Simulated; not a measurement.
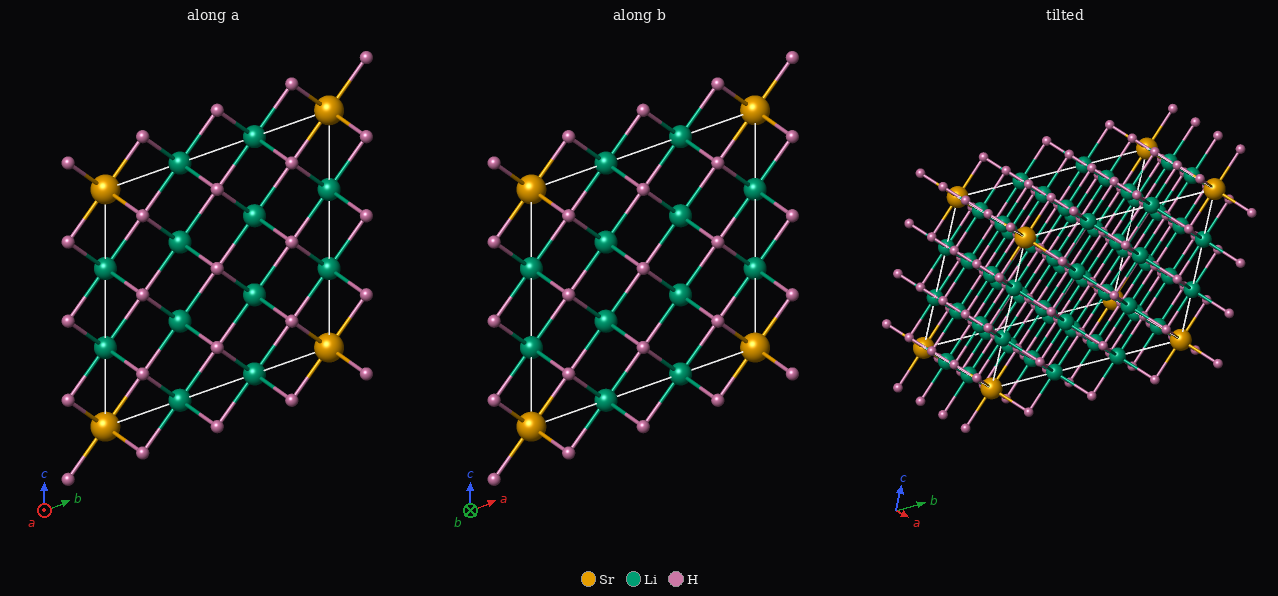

Shown here is a ball-and-stick view of the crystal, taken along the a axis, along the b axis and slightly off an axis. One simulation cell is outlined, and atoms on its boundary appear in each equivalent place. A few atoms beyond the faces are included.

Unit-cell dimensions: a = 8.641 Å, b = 8.641 Å, c = 8.641 Å, α = 60.00°, β = 60.00°, γ = 60.00°.

The composition is SrLi₂₆H₂₇.

> What are the crystal system and the lattice centring?

Face-centred cubic.

> To which atoms is each Li bonded?

Six H in an octahedral arrangement at about 2.0 Å.

> Is the bonded network molecular, chain-like, layered or three-dimensional?

The bonds build a three-dimensional framework.

The structure was taken from a structure as deposited in the Crystallography Open Database, repeated into a supercell with a point defect put in. Earlier steps of the study may have refined or changed the cell and positions. The program was used for an electronic-structure calculation on it.

At this level of theory the cell isn't at rest (compressed, at 5 GPa and force components up to 1.7 eV/Å), so its distances can differ from those at equilibrium, the more so the softer the solid.

Time and hardware: the run behind this (54 atoms in its input) took 24 s on one thread of Arm Neoverse V2. The command was `dft run input.yaml --threads 1 --pin off --max-ram 2560MiB --backend cpu --events-out ev --progress --plain --runs-dir out`. The host was shared, so the time is rough. The program was a development build.
